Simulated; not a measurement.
```
Pb O Li
1.0
     5.18787    0.00000    0.00000
     0.00000    5.18787    0.00000
     0.00000    0.00000    6.88352
Pb O Li
4 8 1
Direct
  0.50000 0.00000 0.86122
  0.50000 0.00000 0.37124
  0.00000 0.50000 0.13878
  0.00000 0.50000 0.62876
  0.78711 0.32524 0.88332
  0.80702 0.30193 0.37817
  0.67476 0.78711 0.11668
  0.69807 0.80702 0.62183
  0.21289 0.67476 0.88332
  0.19298 0.69807 0.37817
  0.32524 0.21289 0.11668
  0.30193 0.19298 0.62183
  0.50000 0.50000 0.00000
```

Space group P-4; computed without spin polarisation.

Level of theory: DFT PBE+D3(BJ), scalar-relativistic, plane waves, PAW.

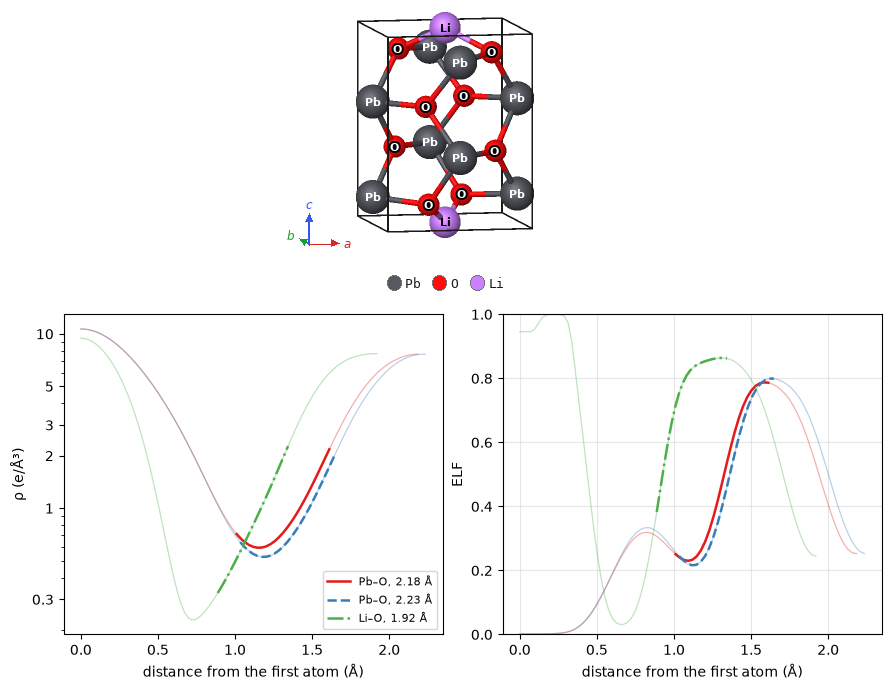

LiPb4O8. Valence electron density and electron localisation function along straight lines between neighbouring atoms. Thin, pale parts lie inside the atomic spheres. The structure is drawn too.

Core electrons are frozen (PAW), and the valence fields are smoothed inside the atomic spheres.

What can be read from the curves?

Pb–O (2.18 Å): the density is about 0.61 e/Å³ at the midpoint; the ELF peaks at about 0.80 in the valence shell of O, 0.6 Å from its nucleus, and drops to about 0.25 between the two atoms.
Pb–O (2.23 Å): ρ is about 0.55 e/Å³ halfway; the ELF peaks at about 0.80 in the valence shell of O, 0.6 Å from its nucleus, and drops to about 0.20 between the two atoms.
Li–O (1.92 Å): the density is about 0.42 e/Å³ at the midpoint; the ELF peaks at about 0.85 in the valence shell of O, 0.6 Å from its nucleus, and is about 0.60 at the midpoint.

The PBE+D3(BJ) cell relaxation behind this (13 atoms in its input) took 66 s of wall time on 2 threads of Arm Neoverse V2, with a peak memory of 0.63 GiB. Command: `dft run input.yaml --threads 2 --pin off --max-ram 5120MiB --backend cpu --events-out ev --progress --plain --runs-dir out`. The host was shared, and the program was a development build.
